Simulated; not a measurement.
P: geometry relaxation (part 1 of 2)

System: P (R-3m, 2 atoms in the cell).
Method: DFT PBE+D3(BJ), scalar-relativistic, plane waves, PAW, no spin polarisation.

The structure derives from a Materials Project entry. Figures and captions count atoms from 1; the log counts them from 0 in places.

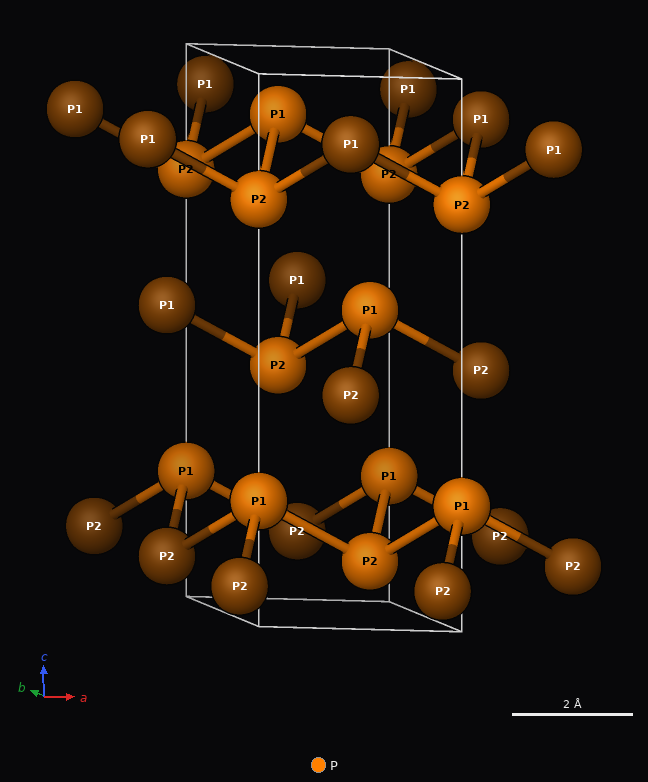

*The structure as given in the input (ball-and-stick view of the cell 3 times as large as that of the calculation, set on its symmetry axes, seen slightly off an axis; neighbours outside the cell are drawn fainter; atoms are numbered from 1 in the order of the input).*

Near neighbours in the crystal (not all of them lie inside the picture): P has 3 P at 2.29 Å.

**Key numbers**

- outcome: converged
- space group (tolerance 0.01 Å): R-3m (166)
- electrons treated: 10
- free energy: −1512.1797 eV
- Fermi energy: 11.243 eV
- gap on the k-point mesh: none (metallic)
- pressure: −0.01 GPa
- final volume: 29.61 Å³
- largest force (length of the vector) at the end: 0.001 eV/Å
- final cell: a = 3.520 Å, b = 3.520 Å, c = 3.520 Å, α = 58.25°, β = 58.25°, γ = 58.25°
- hardware: 1 thread of Arm Neoverse V1, 24 GiB of memory available, shared host
- wall time: 57 s
- peak memory: 0.4 GiB

**Input file**
```yaml
crystal:
  lattice:
    - [1.725725178, 0.9963478961, 3.1296800121]
    - [-1.725725178, 0.9963478961, 3.1296800121]
    - [0.0, -1.9926957921, 3.1296800121]
  atoms:
    - { symbol: P, position: [0.22708025, 0.22708025, 0.22708025] }
    - { symbol: P, position: [0.77291975, 0.77291975, 0.77291975] }
basis:
  ecutwfc: 420
kpoints:
  mp_grid: { grid: [15, 15, 15] }
hamiltonian:
  xc: pbe
  dispersion: d3bj
scf:
  occupations: { method: gaussian, width: 0.1 }
output:
  forces: true
  stress: true
  eigenvalues: true
  write_density: true
  write_potential: true
  elf: true
  volumetric_format: npy
relax:
  adjacent_minimum: "off"
  f_tol: 0.005
  max_steps: 80
  cell: { stress_tol: 0.05 }
```

Command:
```bash
dft run input.yaml --threads 1 --pin off --max-ram 2560MiB --backend cpu --events-out ev --progress --plain --runs-dir out
```

**What the program printed**
```
Engine: dft, aarch64-unknown-linux-gnu
Pseudopotentials: kind: paw
Pseudopotential: P, paw, valence charge 5, recommended cutoff 420 eV (normal), P.paw
Functional definition: PBE
  parameter kappa = 0.804
  parameter beta = 0.06672455060314922
  exchange = pbe_x(kappa = kappa, mu = beta*pi^2/3)
  correlation = pbe_c(beta = beta)
Crystal: 2 atoms, lattice volume = 32.287 Å³
Basis set: ecut = 420 eV, 629 PW (Γ), exchange–correlation on 50×50×50 points (8 copies of the dense FFT grid, shifted against one another)
Bands: 9, of which v1, the nominal top of the filled ones, is band 5 counted from 1 (4 counted from 0)
Symmetry: 12 space group operations
Space group: R-3m (ITA 166), of the structure as read, at distance tolerance 3.2e-5 Å
k-points: 344 of 3375
Non-local potential: P, projectors of the file, l = 0: 2, l = 1: 2, l = 2: 2
PAW form: soft (Blöchl's): semilocal exchange-correlation on the pseudo side does not see the compensation charge
PAW one-centre angular grid: P, 110 points (default); XC on 64 Gauss nodes
Initial density: superposition of atomic densities (neutral atoms: chi_scale 0, normalization atom), corrected by the library's trained network
Initial wavefunctions: pseudopotential atomic-orbital guess
Functional: x = pbe(κ = 0.804, μ = 0.2195149727645171), c = pbe(β = 0.06672455060314922)
SCF iter   1: F=—  HF=-1512.130928 eV  |F-HF|=—  |Δ(HF+E_count)|=         —  Δρ=2.87e-3  dr2=2.96e-3  ethr=1.77e-3  ⟨swp⟩=6.4  Hψ=27174  notcnv=0
preconditioner: auto → none  [metal: Δε(μ)=0.013 eV  Ē_g=10.857 eV  σ=0.100 eV  W_gap=0.07  n_scr=8 (ndim 8)  ℏωp=20.7 eV  f_vac=0.000  D(μ)=0.33/eV (n_scr^D=0)  sad-step TF]
SCF iter   2: F=—  HF=-1512.130166 eV  |F-HF|=—  |Δ(HF+E_count)|=   7.62e-4  Δρ=1.64e-3  dr2=9.97e-4  ethr=2.96e-5  ⟨swp⟩=1.9  Hψ=6899  notcnv=0
SCF iter   3: F=—  HF=-1512.130103 eV  |F-HF|=—  |Δ(HF+E_count)|=   6.31e-5  Δρ=3.85e-4  dr2=7.46e-5  ethr=9.97e-6  ⟨swp⟩=2.1  Hψ=4849  notcnv=0
SCF iter   4: F=—  HF=-1512.130084 eV  |F-HF|=—  |Δ(HF+E_count)|=   1.91e-5  Δρ=9.88e-5  dr2=2.38e-6  ethr=7.46e-7  ⟨swp⟩=2.7  Hψ=4526  notcnv=0
SCF iter   5: F=—  HF=-1512.130083 eV  |F-HF|=—  |Δ(HF+E_count)|=   5.23e-7  Δρ=2.09e-5  dr2=1.82e-7  ethr=2.38e-8  ⟨swp⟩=2.3  Hψ=4837  notcnv=0
SCF iter   6: F=-1512.130083 eV  HF=-1512.130083 eV  |F-HF|=1.01e-8  |Δ(HF+E_count)|=   4.33e-8  Δρ=6.58e-6  dr2=1.63e-8  ethr=1.00e-9  ⟨swp⟩=11.9  Hψ=24511  notcnv=0
SCF 1 converged in 6 iterations: F = -1512.130083 eV  dr2 = 1.63e-8
  greatest PAW one-centre occupation: 0.812 electrons in one spin orbital (limit 2), on the P atom at site 1 (counted from 0), in its partial waves of l = 0
relax step   1: F+E_penalty+E_count = -1512.13008321 eV  Δ(F+E_penalty+E_count) = +0.000e0 eV  max|allowed force component| = 2.884e-1 eV/Å  Δτ_max = 0.0000 Å  P = -2.642 GPa  Ω = 32.287 Å³  (6 SCF iters, dr2 threshold 1.00e-7 eV, accepted)
Crystal: 2 atoms, lattice volume = 30.831 Å³
Basis set: ecut = 420 eV, 587 PW (Γ), exchange–correlation on 50×50×50 points (8 copies of the dense FFT grid, shifted against one another)
Initial density: handed on by an earlier stage of this run
Initial wavefunctions: those handed on with the density
iter 1 solved again at ethr=2.28e-5 eV; its pass at ethr=3.10e-3 eV (dr2=2.28e-3 eV) is discarded
SCF iter   1: F=—  HF=-1512.163698 eV  |F-HF|=—  |Δ(HF+E_count)|=         —  Δρ=3.35e-3  dr2=2.29e-3  ethr=2.28e-5  ⟨swp⟩=1.9  Hψ=30632  notcnv=0
preconditioner: auto → none  [metal: Δε(μ)=0.008 eV  Ē_g=11.090 eV  σ=0.100 eV  W_gap=0.04  n_scr=8 (ndim 8)  ℏωp=21.1 eV  f_vac=0.000  D(μ)=0.35/eV (n_scr^D=0)]
SCF iter   2: F=—  HF=-1512.163412 eV  |F-HF|=—  |Δ(HF+E_count)|=   2.86e-4  Δρ=1.42e-3  dr2=3.43e-4  ethr=2.28e-5  ⟨swp⟩=2.1  Hψ=4287  notcnv=0
SCF iter   3: F=—  HF=-1512.163471 eV  |F-HF|=—  |Δ(HF+E_count)|=   5.88e-5  Δρ=3.09e-4  dr2=1.81e-5  ethr=3.43e-6  ⟨swp⟩=1.1  Hψ=3130  notcnv=0
SCF iter   4: F=—  HF=-1512.163478 eV  |F-HF|=—  |Δ(HF+E_count)|=   6.41e-6  Δρ=2.18e-5  dr2=1.18e-7  ethr=1.81e-7  ⟨swp⟩=2.1  Hψ=4569  notcnv=0
iter 5 did not close the SCF: its close was put off for the readings that it lacked (scf_convergence_deferred on its scf_iter line)
SCF iter   5: F=-1512.163478 eV  HF=-1512.163478 eV  |F-HF|=3.17e-9  |Δ(HF+E_count)|=   8.06e-8  Δρ=3.86e-6  dr2=2.52e-9  ethr=1.18e-9  ⟨swp⟩=2.4  Hψ=4903  notcnv=0
SCF iter   6: F=-1512.163478 eV  HF=-1512.163478 eV  |F-HF|=1.59e-12  |Δ(HF+E_count)|=   3.67e-9  Δρ=1.80e-7  dr2=7.80e-12  ethr=2.52e-11  ⟨swp⟩=8.1  Hψ=23275  notcnv=0
SCF 2 converged in 6 iterations: F = -1512.163478 eV  dr2 = 7.80e-12
  greatest PAW one-centre occupation: 0.809 electrons in one spin orbital (limit 2), on the P atom at site 1 (counted from 0), in its partial waves of l = 0
relax step   2: F+E_penalty+E_count = -1512.16347761 eV  Δ(F+E_penalty+E_count) = -3.339e-2 eV  max|allowed force component| = 1.561e-1 eV/Å  Δτ_max = 0.0287 Å  P = -0.798 GPa  Ω = 30.831 Å³  energy of the carried Pulay correction = +2.291e-4 eV  (6 SCF iters, dr2 threshold 2.00e-7 eV, accepted)
Crystal: 2 atoms, lattice volume = 29.446 Å³
Basis set: ecut = 420 eV, 549 PW (Γ), exchange–correlation on 50×50×50 points (8 copies of the dense FFT grid, shifted against one another)
iter 1 solved again at ethr=4.10e-5 eV; its pass at ethr=3.10e-3 eV (dr2=4.10e-3 eV) is discarded
SCF iter   1: F=—  HF=-1512.179657 eV  |F-HF|=—  |Δ(HF+E_count)|=         —  Δρ=5.08e-3  dr2=4.04e-3  ethr=4.10e-5  ⟨swp⟩=1.7  Hψ=31663  notcnv=0
preconditioner: auto → none  [metal: Δε(μ)=0.019 eV  Ē_g=11.337 eV  σ=0.100 eV  W_gap=0.11  n_scr=8 (ndim 8)  ℏωp=21.6 eV  f_vac=0.000  D(μ)=0.46/eV (n_scr^D=0)]
SCF iter   2: F=—  HF=-1512.179436 eV  |F-HF|=—  |Δ(HF+E_count)|=   2.21e-4  Δρ=2.38e-3  dr2=8.61e-4  ethr=4.04e-5  ⟨swp⟩=1.0  Hψ=3101  notcnv=0
SCF iter   3: F=—  HF=-1512.179480 eV  |F-HF|=—  |Δ(HF+E_count)|=   4.36e-5  Δρ=1.73e-4  dr2=7.37e-6  ethr=8.61e-6  ⟨swp⟩=1.0  Hψ=3129  notcnv=0
SCF iter   4: F=—  HF=-1512.179478 eV  |F-HF|=—  |Δ(HF+E_count)|=   1.48e-6  Δρ=2.59e-5  dr2=1.85e-7  ethr=7.37e-8  ⟨swp⟩=2.3  Hψ=4668  notcnv=0
iter 5 did not close the SCF: its close was put off for the readings that it lacked (scf_convergence_deferred on its scf_iter line)
SCF iter   5: F=-1512.179478 eV  HF=-1512.179478 eV  |F-HF|=3.95e-9  |Δ(HF+E_count)|=   1.47e-8  Δρ=5.73e-6  dr2=3.89e-9  ethr=1.85e-9  ⟨swp⟩=2.7  Hψ=4782  notcnv=0
SCF iter   6: F=-1512.179478 eV  HF=-1512.179478 eV  |F-HF|=3.18e-12  |Δ(HF+E_count)|=   4.45e-9  Δρ=1.90e-7  dr2=8.01e-12  ethr=3.89e-11  ⟨swp⟩=7.3  Hψ=21978  notcnv=0
SCF 3 converged in 6 iterations: F = -1512.179478 eV  dr2 = 8.01e-12
  greatest PAW one-centre occupation: 0.805 electrons in one spin orbital (limit 2), on the P atom at site 1 (counted from 0), in its partial waves of l = 0
relax step   3: F+E_penalty+E_count = -1512.17947842 eV  Δ(F+E_penalty+E_count) = -1.600e-2 eV  max|allowed force component| = 1.024e-2 eV/Å  Δτ_max = 0.0400 Å  P = +0.194 GPa  Ω = 29.446 Å³  energy of the carried Pulay correction = +4.569e-4 eV  (6 SCF iters, dr2 threshold 2.00e-7 eV, accepted)
Crystal: 2 atoms, lattice volume = 29.692 Å³
Basis set: ecut = 420 eV, 561 PW (Γ), exchange–correlation on 50×50×50 points (8 copies of the dense FFT grid, shifted against one another)
iter 1 solved again at ethr=7.48e-7 eV; its pass at ethr=3.10e-3 eV (dr2=7.48e-5 eV) is discarded
SCF iter   1: F=—  HF=-1512.179777 eV  |F-HF|=—  |Δ(HF+E_count)|=         —  Δρ=6.46e-4  dr2=6.79e-5  ethr=7.48e-7  ⟨swp⟩=3.1  Hψ=28931  notcnv=0
preconditioner: auto → none  [metal: Δε(μ)=0.052 eV  Ē_g=11.286 eV  σ=0.100 eV  W_gap=0.28  n_scr=8 (ndim 8)  ℏωp=21.5 eV  f_vac=0.000  D(μ)=0.41/eV (n_scr^D=0)]
SCF iter   2: F=—  HF=-1512.179786 eV  |F-HF|=—  |Δ(HF+E_count)|=   9.32e-6  Δρ=3.29e-4  dr2=1.76e-5  ethr=6.79e-7  ⟨swp⟩=1.1  Hψ=3124  notcnv=0
iter 3 did not close the SCF: its close was put off for the readings that it lacked (scf_convergence_deferred on its scf_iter line)
SCF iter   3: F=-1512.179790 eV  HF=-1512.179790 eV  |F-HF|=9.72e-9  |Δ(HF+E_count)|=   4.26e-6  Δρ=9.47e-6  dr2=2.81e-8  ethr=1.76e-7  ⟨swp⟩=1.3  Hψ=3205  notcnv=0
iter 4 did not close the SCF: its close was put off for the readings that it lacked (scf_convergence_deferred on its scf_iter line)
SCF iter   4: F=-1512.179790 eV  HF=-1512.179790 eV  |F-HF|=6.58e-10  |Δ(HF+E_count)|=   4.25e-8  Δρ=2.35e-6  dr2=1.51e-9  ethr=2.81e-10  ⟨swp⟩=2.0  Hψ=5227  notcnv=0
iter 5 did not close the SCF: its close was put off for the readings that it lacked (scf_convergence_deferred on its scf_iter line)
SCF iter   5: F=-1512.179790 eV  HF=-1512.179790 eV  |F-HF|=2.75e-11  |Δ(HF+E_count)|=  2.96e-10  Δρ=6.75e-7  dr2=5.06e-11  ethr=1.51e-11  ⟨swp⟩=2.6  Hψ=4595  notcnv=0
SCF iter   6: F=-1512.179790 eV  HF=-1512.179790 eV  |F-HF|=4.55e-13  |Δ(HF+E_count)|=  3.23e-11  Δρ=8.34e-8  dr2=8.24e-13  ethr=1.00e-12  ⟨swp⟩=6.0  Hψ=19662  notcnv=0
SCF 4 converged in 6 iterations: F = -1512.179790 eV  dr2 = 8.24e-13
  greatest PAW one-centre occupation: 0.806 electrons in one spin orbital (limit 2), on the P atom at site 1 (counted from 0), in its partial waves of l = 0
relax step   4: F+E_penalty+E_count = -1512.17979005 eV  Δ(F+E_penalty+E_count) = -3.116e-4 eV  max|allowed force component| = 3.317e-2 eV/Å  Δτ_max = 0.0028 Å  P = -0.335 GPa  Ω = 29.692 Å³  energy of the carried Pulay correction = +4.157e-4 eV  (6 SCF iters, dr2 threshold 2.00e-7 eV, accepted)
Crystal: 2 atoms, lattice volume = 29.584 Å³
iter 1 solved again at ethr=2.57e-7 eV; its pass at ethr=3.10e-3 eV (dr2=2.57e-5 eV) is discarded
SCF iter   1: F=—  HF=-1512.179901 eV  |F-HF|=—  |Δ(HF+E_count)|=         —  Δρ=3.58e-4  dr2=2.82e-5  ethr=2.57e-7  ⟨swp⟩=2.8  Hψ=27625  notcnv=0
preconditioner: auto → none  [metal: Δε(μ)=0.052 eV  Ē_g=11.314 eV  σ=0.100 eV  W_gap=0.29  n_scr=8 (ndim 8)  ℏωp=21.6 eV  f_vac=0.000  D(μ)=0.41/eV (n_scr^D=0)]
SCF iter   2: F=—  HF=-1512.179896 eV  |F-HF|=—  |Δ(HF+E_count)|=   4.74e-6  Δρ=1.65e-4  dr2=5.49e-6  ethr=2.57e-7  ⟨swp⟩=1.0  Hψ=3096  notcnv=0
iter 3 did not close the SCF: its close was put off for the readings that it lacked (scf_convergence_deferred on its scf_iter line)
SCF iter   3: F=-1512.179896 eV  HF=-1512.179896 eV  |F-HF|=5.31e-9  |Δ(HF+E_count)|=   6.30e-7  Δρ=1.11e-5  dr2=2.49e-8  ethr=5.49e-8  ⟨swp⟩=1.3  Hψ=3642  notcnv=0
iter 4 did not close the SCF: its close was put off for the readings that it lacked (scf_convergence_deferred on its scf_iter line)
SCF iter   4: F=-1512.179896 eV  HF=-1512.179896 eV  |F-HF|=3.92e-10  |Δ(HF+E_count)|=   1.01e-9  Δρ=1.86e-6  dr2=1.21e-9  ethr=2.49e-10  ⟨swp⟩=2.2  Hψ=4725  notcnv=0
iter 5 did not close the SCF: its close was put off for the readings that it lacked (scf_convergence_deferred on its scf_iter line)
SCF iter   5: F=-1512.179896 eV  HF=-1512.179896 eV  |F-HF|=4.50e-11  |Δ(HF+E_count)|=  9.28e-11  Δρ=6.24e-7  dr2=5.33e-11  ethr=1.21e-11  ⟨swp⟩=2.6  Hψ=4634  notcnv=0
SCF iter   6: F=-1512.179896 eV  HF=-1512.179896 eV  |F-HF|=4.55e-13  |Δ(HF+E_count)|=  5.07e-11  Δρ=5.40e-8  dr2=6.25e-13  ethr=1.00e-12  ⟨swp⟩=5.9  Hψ=19506  notcnv=0
SCF 5 converged in 6 iterations: F = -1512.179896 eV  dr2 = 6.25e-13
relax step   5: F+E_penalty+E_count = -1512.17989563 eV  Δ(F+E_penalty+E_count) = -1.056e-4 eV  max|allowed force component| = 1.587e-2 eV/Å  Δτ_max = 0.0020 Å  P = +0.188 GPa  Ω = 29.584 Å³  energy of the carried Pulay correction = +4.338e-4 eV  (6 SCF iters, dr2 threshold 2.00e-7 eV, accepted)
Crystal: 2 atoms, lattice volume = 29.606 Å³
iter 1 solved again at ethr=6.13e-8 eV; its pass at ethr=3.10e-3 eV (dr2=6.13e-6 eV) is discarded
SCF iter   1: F=—  HF=-1512.179940 eV  |F-HF|=—  |Δ(HF+E_count)|=         —  Δρ=1.77e-4  dr2=6.47e-6  ethr=6.13e-8  ⟨swp⟩=3.0  Hψ=27935  notcnv=0
preconditioner: auto → none  [metal: Δε(μ)=0.040 eV  Ē_g=11.307 eV  σ=0.100 eV  W_gap=0.22  n_scr=8 (ndim 8)  ℏωp=21.6 eV  f_vac=0.000  D(μ)=0.41/eV (n_scr^D=0)]
SCF iter   2: F=—  HF=-1512.179938 eV  |F-HF|=—  |Δ(HF+E_count)|=   1.37e-6  Δρ=8.00e-5  dr2=1.14e-6  ethr=6.13e-8  ⟨swp⟩=1.1  Hψ=3143  notcnv=0
iter 3 did not close the SCF: its close was put off for the readings that it lacked (scf_convergence_deferred on its scf_iter line)
SCF iter   3: F=-1512.179938 eV  HF=-1512.179938 eV  |F-HF|=3.43e-9  |Δ(HF+E_count)|=   2.02e-7  Δρ=7.14e-6  dr2=1.24e-8  ethr=1.14e-8  ⟨swp⟩=1.2  Hψ=3407  notcnv=0
iter 4 did not close the SCF: its close was put off for the readings that it lacked (scf_convergence_deferred on its scf_iter line)
SCF iter   4: F=-1512.179938 eV  HF=-1512.179938 eV  |F-HF|=2.57e-11  |Δ(HF+E_count)|=   4.29e-9  Δρ=1.29e-6  dr2=3.23e-10  ethr=1.24e-10  ⟨swp⟩=2.2  Hψ=4526  notcnv=0
iter 5 did not close the SCF: its close was put off for the readings that it lacked (scf_convergence_deferred on its scf_iter line)
SCF iter   5: F=-1512.179938 eV  HF=-1512.179938 eV  |F-HF|=9.55e-12  |Δ(HF+E_count)|=  8.34e-11  Δρ=3.20e-7  dr2=1.18e-11  ethr=3.23e-12  ⟨swp⟩=2.4  Hψ=4841  notcnv=0
SCF iter   6: F=-1512.179938 eV  HF=-1512.179938 eV  |F-HF|=0.00e0  |Δ(HF+E_count)|=  1.14e-11  Δρ=2.76e-8  dr2=3.44e-13  ethr=1.00e-12  ⟨swp⟩=5.9  Hψ=18448  notcnv=0
SCF 6 converged in 6 iterations: F = -1512.179938 eV  dr2 = 3.44e-13
```
